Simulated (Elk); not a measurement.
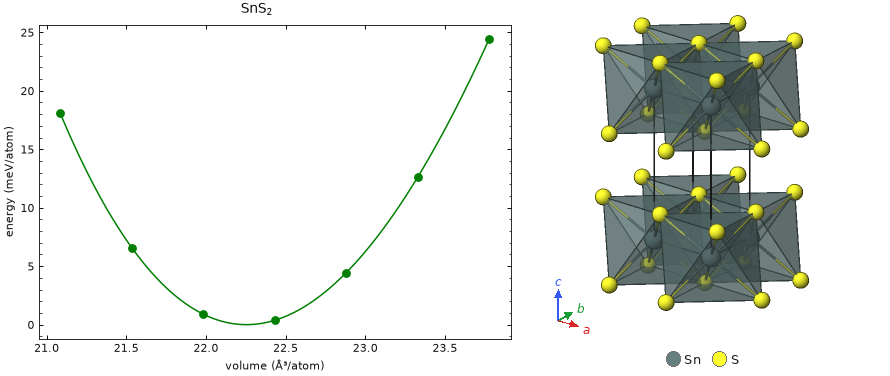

The figure shows the energy against volume for SnS₂, space group P-3m1 (No. 164). The conventional cell is drawn beside the plot.

Structure:
```
Sn S
1.0
     3.63900    0.00000    0.00000
    -1.81950    3.15147    0.00000
     0.00000    0.00000    5.86800
Sn S
1 2
Direct
  0.00000 0.00000 0.00000
  0.66667 0.33333 0.75000
  0.33333 0.66667 0.25000
```

Method: all-electron LAPW DFT, no spin polarisation; energies at scaled volumes of the given cell, shape and fractions fixed, counted from the fit's minimum, third-order Birch-Murnaghan fit (Elk 11.2.3 (patched build)). Level: LDA.

- k mesh: 8×8×5
- occupations: Fermi–Dirac
- smearing width: 0.05 eV
- potentials: APW+lo converged
- program settings: rgkmax 10

This calculation gives: equilibrium volume 22.25 Å³/atom and bulk modulus 85.2 GPa.

Now the level changes from LDA to PBE. The second calculation uses k mesh 8×8×5. How do these quantities change?

The equilibrium volume rises from 22.25 to 23.65 Å³/atom (+6.3 %) and the bulk modulus falls from 85.2 to 71.8 GPa (−16 %). As usual, the local density approximation binds more tightly than this gradient-corrected functional.

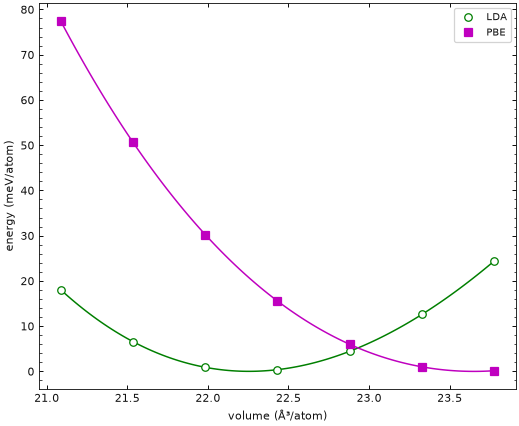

The two results together.

For both, limits of the calculation: the atomic fractions, and in a volume scan the shape, are frozen while scaling, which makes layered, chain and framework solids too stiff.

V0 and the bulk modulus come from third-order Birch–Murnaghan fits.

Wall-clock times with 3 atoms in the input: LDA equation of state, 6.7 min on 4 threads of Intel Xeon Platinum 8559C (Emerald Rapids); PBE equation of state, 23 min on 4 threads of Intel Xeon at 2.5 GHz (Skylake/Cascade Lake). Launch command: `OMP_NUM_THREADS=4 elk`. This isn't a like-for-like benchmark. The hosts were shared with other jobs.
